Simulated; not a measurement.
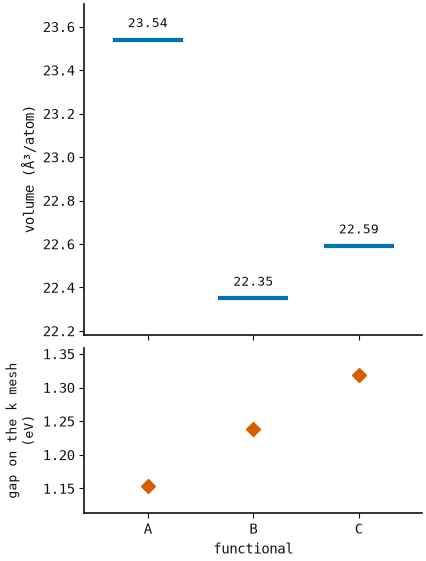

The figure shows the volume by functional, with the gap on the k mesh below, for ZnSe, space group F-43m (No. 216). The labels are replaced by letters. In alphabetical order the cases are: PBE; PBE+D3(BJ); PBEsol.

Starting cell:
```xyz
2
Lattice="0.0000 2.8338 2.8338 2.8338 0.0000 2.8338 2.8338 2.8338 0.0000" Properties=species:S:1:pos:R:3 pbc="T T T"
Zn    0.0000    0.0000    0.0000
Se    1.4169    1.4169    1.4169
```

How it was computed, with an electronic-structure code: volume and cell lengths of one structure relaxed by several density functionals; plane waves with PAW datasets, Γ-centred k mesh. All runs: no spin polarisation.

- occupations: Gaussian
- smearing width: 0.02 eV

The space group named is that of the starting cell.

Question: Which letter stands for which functional?

Answer: A: PBE (23.5 Å³/atom); B: PBEsol (22.3 Å³/atom); C: PBE+D3(BJ) (22.6 Å³/atom).

Run times: 3 of the runs behind this (inputs of 2 atoms) took 6 to 12 s of wall time each, on 1 to 2 threads of Arm Neoverse V1 or Intel Xeon 6975P-C (Granite Rapids). The hosts were shared, so the times are rough. The program was a development build.
